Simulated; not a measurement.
Consider Si.

Input

```
crystal:
  lattice:
    - [1.318498669, -2.2837066844, 4.5089914857]
    - [1.318498669, -2.2837066844, -4.5089914857]
    - [2.636997338, 4.5674133688, 0.0]
  atoms:
    - { symbol: Si, position: [0.4802275636, 0.2302275636, 0.1447724364] }
    - { symbol: Si, position: [0.9583333334, 0.7083333334, 0.1666666667] }
    - { symbol: Si, position: [0.4583333334, 0.2083333334, 0.6666666667] }
    - { symbol: Si, position: [0.9583333334, 0.7083333334, 0.6666666667] }
    - { symbol: Si, position: [0.0416666666, 0.2916666666, 0.3333333333] }
    - { symbol: Si, position: [0.5416666666, 0.7916666667, 0.3333333333] }
    - { symbol: Si, position: [0.0416666666, 0.2916666666, 0.8333333333] }
    - { symbol: Si, position: [0.5416666666, 0.7916666667, 0.8333333333] }
basis:
  ecutwfc: 420
kpoints:
  mp_grid: { grid: [16, 16, 16] }
hamiltonian:
  xc: pbe
  dispersion: d3bj
scf:
  occupations: { method: gaussian, width: 0.15 }
output:
  forces: true
  stress: true
  eigenvalues: true
  write_density: true
  write_potential: true
  elf: true
  volumetric_format: npy
```

Launched as:

```sh
dft run input.yaml --threads 1 --pin off --max-ram 2560MiB --backend cpu --events-out ev --progress --plain --runs-dir out
```

Below, planes, directions and counts refer to the conventional cell (a = 5.27 Å, b = 9.02 Å, c = 5.27 Å, α = 90.00°, β = 120.00°, γ = 90.00°).

Space group Cm; a structure from a database of computed crystals, not necessarily the ambient phase; changed on purpose from its base cell (atom 1 (Si) moved -0.200 A along Cartesian [0 1 0]); not relaxed (largest force 0.8 eV/Å).

Level of theory: DFT PBE+D3(BJ), scalar-relativistic, plane waves, PAW.

What will maps of the valence pseudo-density and electron localisation function show?

Si–Si (2.47 Å): ρ is about 0.42 e/Å³ halfway; the ELF peaks at about 0.75 between the atoms.

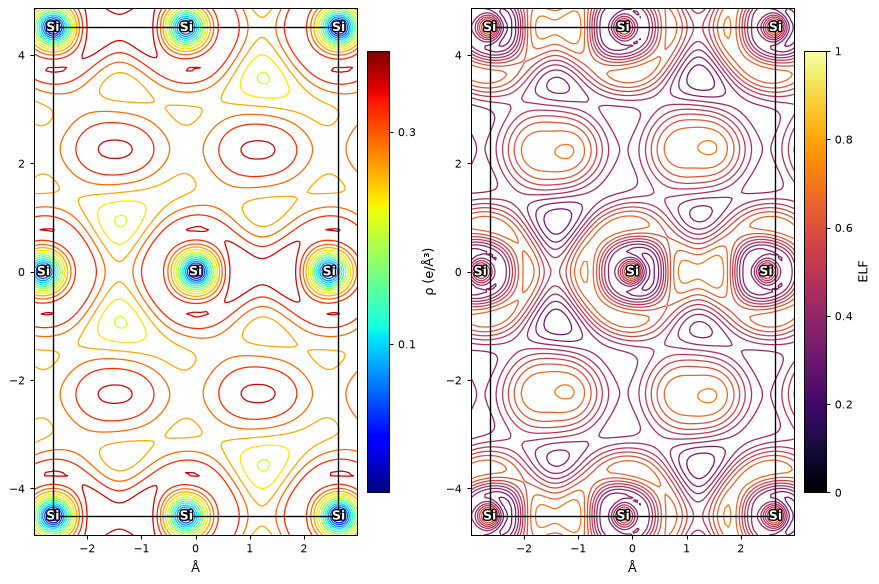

Computed valence pseudo-density and electron localisation function on the (001) plane of the conventional cell, in this order. Atoms just off the plane (Si, 0.9 Å away) can leave unmarked features too.

Time and hardware: the PBE+D3(BJ) single point behind this (8 atoms in its input) needed 4.1 min (wall time) on one thread of Intel Xeon at 2.7 GHz, with a peak memory of 2.3 GiB. The host was shared, so the time is rough. The program was a development build.
